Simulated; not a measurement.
A Fermi-surface calculation for ScAl in space group Pm-3m.

Input file:

```yaml
crystal:
  lattice:
    - [3.37034897, 0.0, 0.0]
    - [0.0, 3.37034897, 0.0]
    - [0.0, 0.0, 3.37034897]
  atoms:
    - { symbol: Sc, position: [0.5, 0.5, 0.5] }
    - { symbol: Al, position: [0.0, 0.0, 0.0] }
basis:
  ecutwfc: 420
kpoints:
  mp_grid: { grid: [12, 12, 12] }
hamiltonian:
  xc: pbe
scf:
  occupations: { method: gaussian, width: 0.05 }
output:
  forces: true
  eigenvalues: true
  eigenstates:
    nscf_kmesh: { grid: [34, 34, 34] }
    top_band: c6
    de_dk: true
    localisation: true
  stress: true
checkpoint:
  write: ck
  compress: false
  write_wavefunctions: false
  write_every: 100000
```

Command:

```sh
dft run input.yaml --threads 1 --pin off --max-ram 3072MiB --backend cpu --events-out ev --progress --plain --runs-dir out
```

Output:

```
Warning: RAYON_NUM_THREADS=1 ignored (pool sized by the plan → 1); use --threads N
Engine: dft, aarch64-unknown-linux-gnu
Pseudopotentials: kind: paw
Pseudopotential: Sc, paw, valence charge 11, recommended cutoff 420 eV (normal), Sc.paw
Pseudopotential: Al, paw, valence charge 3, recommended cutoff 420 eV (normal), Al.paw
Functional definition: PBE
  parameter kappa = 0.804
  parameter beta = 0.06672455060314922
  exchange = pbe_x(kappa = kappa, mu = beta*pi^2/3)
  correlation = pbe_c(beta = beta)
Crystal: 2 atoms, lattice volume = 38.285 Å³
Basis set: ecut = 420 eV, 739 PW (Γ), exchange–correlation on 48×48×48 points (8 copies of the dense FFT grid, shifted against one another)
Bands: 11, of which v1, the nominal top of the filled ones, is band 7 counted from 1 (6 counted from 0)
Symmetry: 48 space group operations
Space group: Pm-3m (ITA 221), of the structure as read, at distance tolerance 3.4e-5 Å
k-points: 84 of 1728
Non-local potential: Sc, projectors of the file, l = 0: 3, l = 1: 2, l = 2: 3, l = 3: 1
Non-local potential: Al, projectors of the file, l = 0: 2, l = 1: 2, l = 2: 1
PAW form: soft (Blöchl's): semilocal exchange-correlation on the pseudo side does not see the compensation charge
PAW one-centre angular grid: Sc, 590 points (default); XC on 64 Gauss nodes
PAW one-centre angular grid: Al, 110 points (default); XC on 64 Gauss nodes
Initial density: superposition of atomic densities (neutral atoms: chi_scale 0, normalization atom), corrected by the library's trained network
Initial wavefunctions: pseudopotential atomic-orbital guess
Functional: x = pbe(κ = 0.804, μ = 0.2195149727645171), c = pbe(β = 0.06672455060314922)
SCF iter   1: F=—  HF=-2674.211059 eV  |F-HF|=—  |Δ(HF+E_count)|=         —  Δρ=1.97e-3  dr2=3.05e-3  ethr=1.77e-3  ⟨swp⟩=5.0  Hψ=4921  notcnv=0
SCF iter   2: F=—  HF=-2674.210075 eV  |F-HF|=—  |Δ(HF+E_count)|=   9.84e-4  Δρ=9.10e-4  dr2=6.33e-4  ethr=2.18e-5  ⟨swp⟩=1.0  Hψ=1598  notcnv=0
SCF iter   3: F=—  HF=-2674.209874 eV  |F-HF|=—  |Δ(HF+E_count)|=   2.00e-4  Δρ=1.47e-4  dr2=5.59e-6  ethr=4.52e-6  ⟨swp⟩=2.0  Hψ=1167  notcnv=0
SCF iter   4: F=—  HF=-2674.209897 eV  |F-HF|=—  |Δ(HF+E_count)|=   2.24e-5  Δρ=4.54e-5  dr2=6.50e-7  ethr=3.99e-8  ⟨swp⟩=2.0  Hψ=1166  notcnv=0
SCF iter   5: F=—  HF=-2674.209898 eV  |F-HF|=—  |Δ(HF+E_count)|=   1.40e-6  Δρ=3.52e-6  dr2=5.72e-9  ethr=4.64e-9  ⟨swp⟩=2.1  Hψ=1147  notcnv=0
SCF iter   6: F=—  HF=-2674.209898 eV  |F-HF|=—  |Δ(HF+E_count)|=  6.55e-10  Δρ=5.44e-7  dr2=1.78e-10  ethr=4.09e-11  ⟨swp⟩=2.0  Hψ=1176  notcnv=0
SCF iter   7: F=-2674.209898 eV  HF=-2674.209898 eV  |F-HF|=5.46e-12  |Δ(HF+E_count)|=  5.00e-11  Δρ=1.19e-7  dr2=8.13e-12  ethr=1.00e-12  ⟨swp⟩=5.0  Hψ=3156  notcnv=0
SCF 1 converged in 7 iterations: F = -2674.209898 eV  dr2 = 8.13e-12
  greatest PAW one-centre occupation: 0.998 electrons in one spin orbital (limit 2), on the Sc atom at site 0 (counted from 0), in its partial waves of l = 0
NSCF: frozen V_eff on 1140 k-points
SCF converged after 7 iterations
Free energy (F): -2674.209898 eV
Harris-Foulkes:  -2674.209898 eV  (|F-HF|=5.46e-12)
Internal energy: -2674.208889 eV  (E = F + TS)
E sigma→0 (E₀):  -2674.209393 eV
Entropy (-TS):   -0.001009 eV (-0.505 meV/atom)
Fermi energy:    9.600778 eV
--- Per-component energies (eV) ---
  E_band       = -151.258051
  E_kinetic    = 284.819482
  E_local      = -917.079440  (includes V_loc(G=0)·N_el)
  E_nonlocal   = 93.644369
  E_hartree    = 333.178040
  E_xc         = -144.569094
  E_vxc        = -158.794138  (∫ρ·V_xc dr)
  E_paw        = -1423.192987  (= ΣΔE_a)
  E_vpaw       = -120.204467  (= ΣTr[D̂ρ^β])
  E_aug_tail   = 0.000007  (compensation charges beyond the density's cutoff)
  E_ewald      = -901.009265
  E_smearing   = -0.001009  (= −TS)
  E_closure    = -0.000000  (closes the sum)
  Σ components = -2674.209898   (vs F -2674.209898, Δ=0.00e0)
--- Forces (eV/Å), atoms counted from 1 ---
  atom   1  Sc     0.00000000    -0.00000000     0.00000000
  atom   2  Al    -0.00000000     0.00000000    -0.00000000
  max |Σ_I F_I| component: 6.49e-29 eV/Å
--- Stress (GPa, compression-positive) ---
        0.551890      -0.000000      -0.000000
        0.000000       0.551890       0.000000
        0.000000       0.000000       0.551890
  P = ⅓ Tr σ = 0.5519 GPa (5.519 kbar)
--- Band table (eV; the first three rows and the last of 84) ---
  k-point 0: bands = ["-39.8264", "-18.4083", "-18.4083", "-18.4083", "1.1653", "8.9640", "8.9640", "12.3358", "12.3358", "12.3358", "13.3497"]
  k-point 1: bands = ["-39.8254", "-18.4204", "-18.4072", "-18.4072", "1.2642", "8.8628", "9.0145", "12.0109", "12.0109", "12.3506", "13.0661"]
  k-point 2: bands = ["-39.8228", "-18.4534", "-18.4043", "-18.4043", "1.5569", "8.4726", "9.1592", "11.5011", "11.5011", "12.3912", "12.6602"]
  k-point 83: bands = ["-39.7839", "-18.5371", "-18.5371", "-18.5371", "7.0832", "7.0832", "7.0832", "9.1499", "12.5270", "12.5270", "12.5270"]
--- Fermi surface from the table of eigenstates, both spin states counted (twice the sheets' area in a run without spin) ---
  How far the three rows differ hints at the mesh's error and does not bound it.
  reading                E - E_F (eV)   area (Å⁻²)  resistivity times mean free path along x, y, z (Ω·m²), under one mean free path over the surface
  by tetrahedra                0.0401       15.251  2.0045e-15  2.0045e-15  2.0045e-15
  by the states' slopes        0.0416       15.403  1.9847e-15  1.9847e-15  1.9847e-15
  on every second point        0.0370       14.774  2.0692e-15  2.0692e-15  2.0692e-15
```

The calculation used DFT PBE, scalar-relativistic, plane waves, PAW; levels and slopes on a dense k mesh at the converged density. No spin polarisation. k mesh for the levels: 34×34×34. Cell and positions as given, without relaxation. The cell comes from a database of computed structures, not from a measurement.

Two bands cross the Fermi level; this is a three-dimensional metal. The density of states at the Fermi level is 0.78 states/eV per primitive cell. The intraband plasma frequency is 3.5 eV in all directions.

Band 7: three hole pockets centred at X (each 2.0 % of the zone); mean Fermi speed 4.1 × 10⁵ m/s; weight Sc (75 %) and Al (25 %).
Band 8: three electron pockets centred at M (each 1.9 % of the zone) and one electron pocket centred at R (0.27 % of the zone); mean Fermi speed 5.4 × 10⁵ m/s; weight Sc (72 %) and Al (28 %).
A pocket cut by a face of the zone is counted once with the part on the opposite face.
Weights are shares of the states' density in the atoms' Voronoi cells.

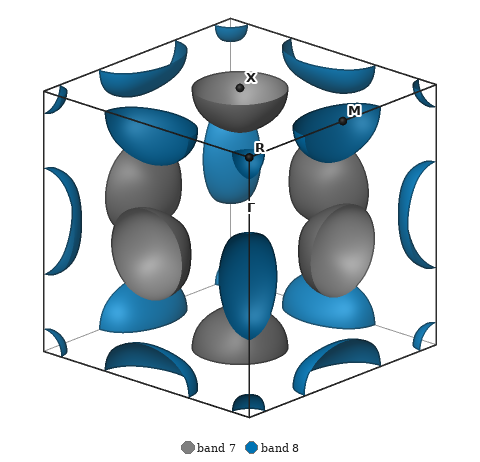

Each colour is one band. The brighter face of a sheet looks towards empty states.

Necks and pockets thinner than about two mesh steps aren't resolved, so separate pockets may in truth be joined.

Cost: 17 s on 1 thread of Arm Neoverse V2, with other jobs on the host, peak memory 0.53 GiB.
